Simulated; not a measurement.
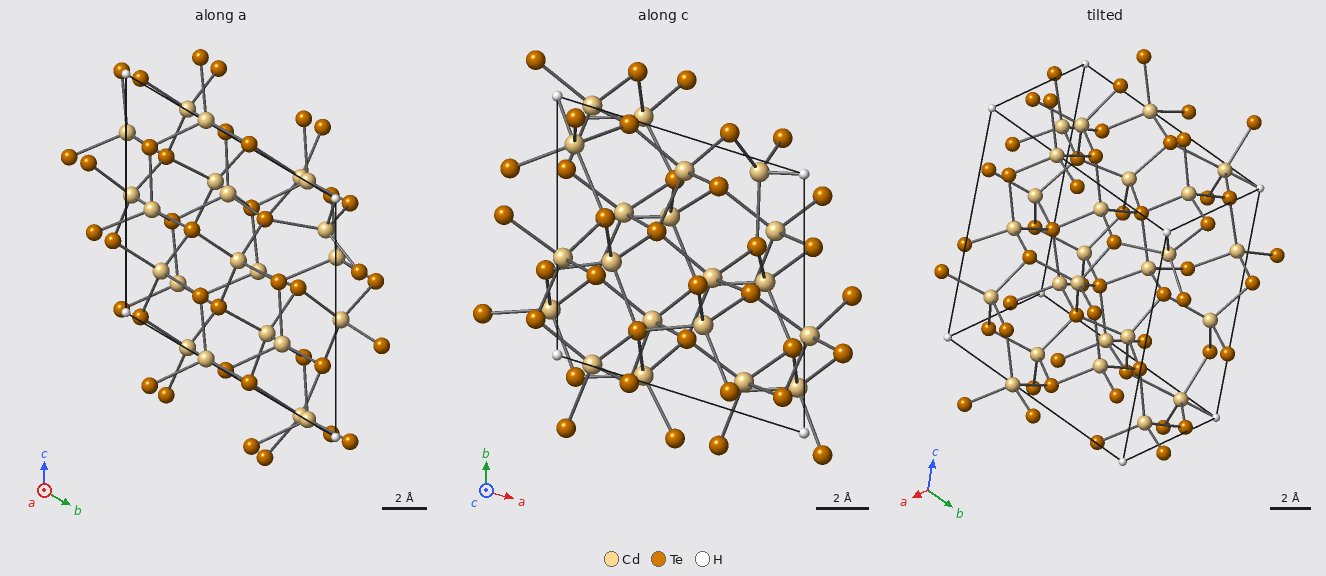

View along the a axis, along the c axis and slightly off an axis, drawn as a ball-and-stick model. Thin lines show the simulation cell, with boundary atoms drawn in all their periodic places. Some atoms of the next cells are drawn as well. Cell: a = 11.148 Å, b = 11.148 Å, c = 12.094 Å, α = 115.85°, β = 115.85°, γ = 93.10°.

Explain the picture.

The structure is one of Cd₁₆Te₁₆H. The atoms as placed leave only P1. With Z = 1, the cell contains 16 Cd, 16 Te, 1 H.

The initial geometry was a structure listed in the Materials Project, repeated into a supercell with a point defect put in. The atoms were relaxed in a fixed cell with the program, DFT PBE, scalar-relativistic, plane waves, PAW.

Run time: the PBE relaxation behind this (33 atoms in its input) took 12 min (wall time) on 4 threads of Intel Xeon at 2.6 GHz (Ice Lake), with a peak memory of 6.7 GiB. The host was shared, so the time is rough. The program was a development build.
